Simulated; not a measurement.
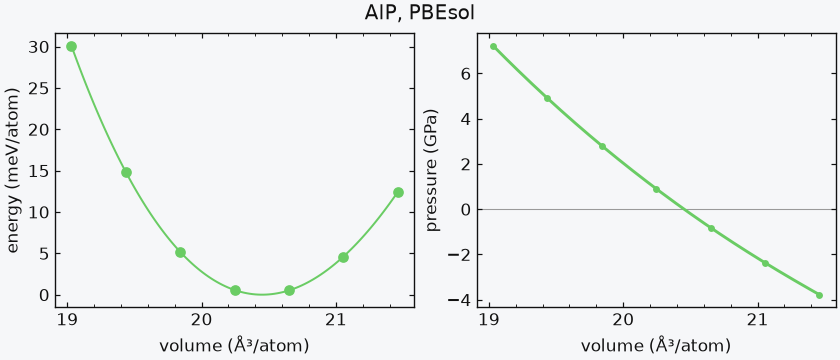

The picture above shows the energy and pressure against volume for AlP, space group F-43m (No. 216).

Structure:
```
P Al
1.0
     0.00000    2.72550    2.72550
     2.72550    0.00000    2.72550
     2.72550    2.72550    0.00000
P Al
1 1
Cartesian
  4.0882 4.0882 4.0882
  0.0000 0.0000 0.0000
```

Method: all-electron LAPW DFT, no spin polarisation; energies at scaled volumes of the given cell, shape and fractions fixed, counted from the fit's minimum, third-order Birch-Murnaghan fit. Level: PBEsol.

| setting | value |
| --- | --- |
| k mesh | 8×8×8 |
| occupations | Fermi–Dirac |
| smearing width | 0.05 eV |
| potentials | all electron LAPW, scalar relativistic |
| program settings | basis error eV/atom 0.001 |

The numbers behind the figure:

```tsv
volume (Å³/atom)	energy (meV/atom)	pressure (GPa)
19.03	30.08	7.22
19.44	14.83	4.90
19.84	5.17	2.80
20.25	0.56	0.90
20.65	0.52	-0.82
21.06	4.61	-2.37
21.46	12.42	-3.78
```

Run time: the PBEsol equation of state behind this (2 atoms in its input) took 40 s on one thread of Arm Neoverse V1. The host was shared with other jobs. The program was a development build.
